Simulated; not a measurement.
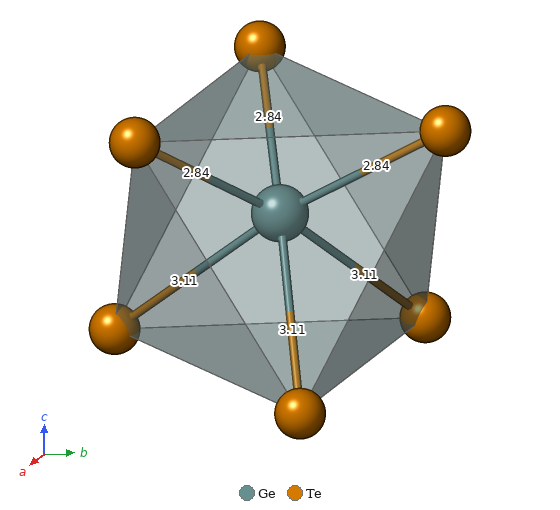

Coordination of Ge in GeTe (R3m); bond lengths in Å. Shape measures S are computed against regular polyhedra or, for capped shapes, the nearer of the equal-edge and equal-bond forms. Source: coordinates from a relaxation with DFT PBEsol, scalar-relativistic, plane waves, PAW.

### Name the coordination polyhedron and say how regular it is.

GeTe6: a slightly distorted octahedron (coordination number 6, S = 0.11; next best trigonal prism, S = 16.5).

### Is there a pattern of short and long bonds?

Yes, a 3 + 3 pattern: 3 short (2.84 Å on average) and 3 long (3.11 Å).

### Does the central atom sit at the centroid of its ligands?

No, it is displaced by 0.24 Å; the site symmetry is 3m.

Cost: a run of the PBEsol cell relaxation behind this (2 atoms in its input) took 63 s (wall time) on one thread of AMD EPYC 9R45 (Zen 5), with a peak memory of 0.57 GiB. The host was shared, and the program was a development build.
